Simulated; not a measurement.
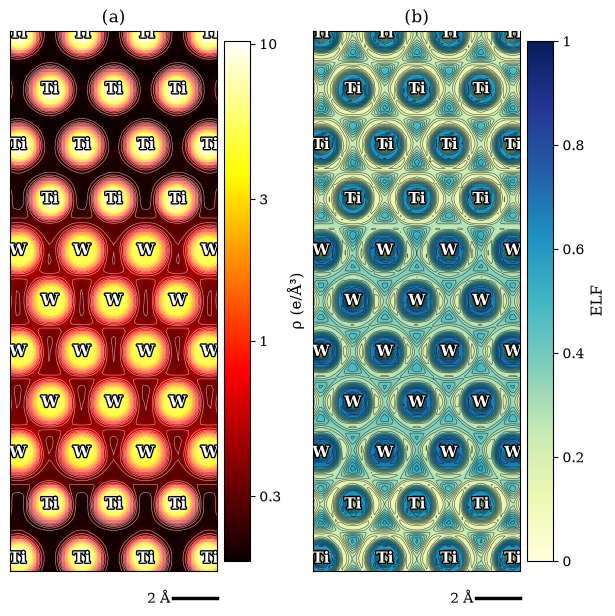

*TiW (interface cell). (a) valence charge density (pseudo); (b) ELF on the (100) plane of the calculation cell.*

Computed pressure about 13 GPa in this cell; computed without spin polarisation.

Level of theory: DFT PBE, scalar-relativistic, plane waves, PAW.

The density is the valence pseudo-density of a PAW calculation; it isn't the true density close to the nuclei.

What do the fields say about this system?

Answer.
- Atoms in the plane: Ti and W.
- W–W (2.71 Å): the density is about 0.44 e/Å³ at the midpoint; the ELF is about 0.40 at the midpoint.
- Ti–W (2.76 Å): the density is about 0.31 e/Å³ at the midpoint; the ELF is about 0.30 at the midpoint: no shared electron pair shows on this line.
- Ti–Ti (2.86 Å): ρ at the midpoint is about 0.2 e/Å³; the ELF is about 0.20 at the midpoint (no shared electron pair shows on this line).
- Ti–Ti (2.91 Å): the density is about 0.19 e/Å³ at the midpoint; the ELF is about 0.25 at the midpoint; no localised pair shows between them.
- W–W (2.91 Å): ρ at the midpoint is about 0.33 e/Å³; the ELF is about 0.35 at the midpoint.
- Between the atoms the lowest density in this plane is 0.18 e/Å³.
- The features right at Ti and W lie inside the PAW spheres, where the map follows smoothed inner orbitals and isn't to be read closely.

Does the calculation make it a metal, or give it a gap?

Answer. It has no gap at the Fermi level in this calculation.

The PBE cell relaxation behind this (10 atoms in its input) took 7.9 min (wall time) on one thread of virtual AMD Turin (Zen 5), with a peak memory of 1 GiB. The command was `dft run input.yaml --threads 1 --pin off --max-ram 2560MiB --backend cpu --events-out ev --progress --plain --runs-dir out`. The host was shared, and the program was a development build.
